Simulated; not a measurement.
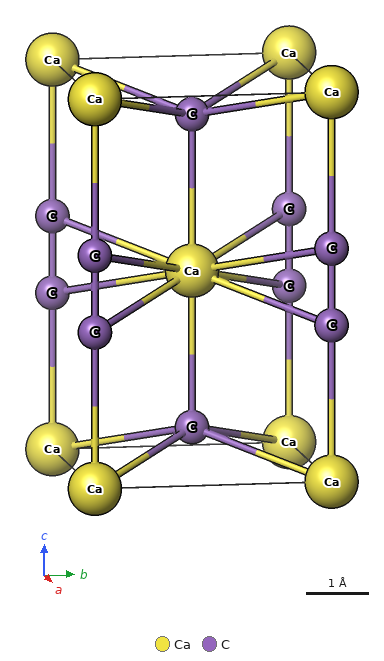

Normal modes of a crystal of CaC$_{2}$, at the zone centre. Style: ball-and-stick. Shown: the conventional cell (2 times the calculation's cell), slightly off an axis. Lengths and directions refer to the drawn axes.

All numbers below come from DFT PBE, scalar-relativistic, plane waves, PAW. Set-up: plane-wave cutoff 420 eV; k-point mesh 10 × 10 × 10; occupations gaussian; smearing width 0.05 eV; no spin polarisation.

Frequencies are those without the non-analytic (LO–TO) term.

Which optical modes does it have, at what frequencies, and is it stable there?

Answer. The calculation's cell holds 3 atoms, so there are 6 optical modes, in 4 levels. The optical modes span E_u + E_g + A₂u + A₁g. No level is unstable.

| level | symmetry | frequency (cm⁻¹) | activity |
| --- | --- | --- | --- |
| 1 | E_u | 213 | infrared-active |
| 2 | E_g | 297 | Raman-active |
| 3 | A₂u | 301 | infrared-active |
| 4 | A₁g | 1862 | Raman-active |

The displacement patterns (one member of each degenerate set):

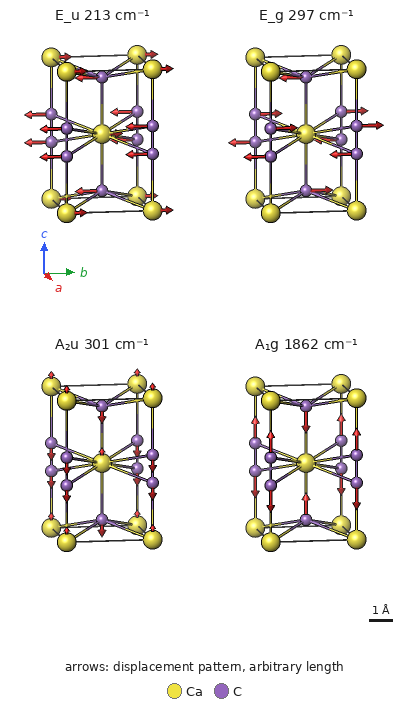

Timing: the PBE phonon run behind this needed 22 s (wall time) on 2 threads of Arm Neoverse V1, with a peak memory of 0.51 GiB. The command was `dft run input.yaml --threads 2 --pin off --max-ram 5120MiB --backend cpu --events-out ev --progress --plain --runs-dir out`. The host was shared, and the program was a development build.
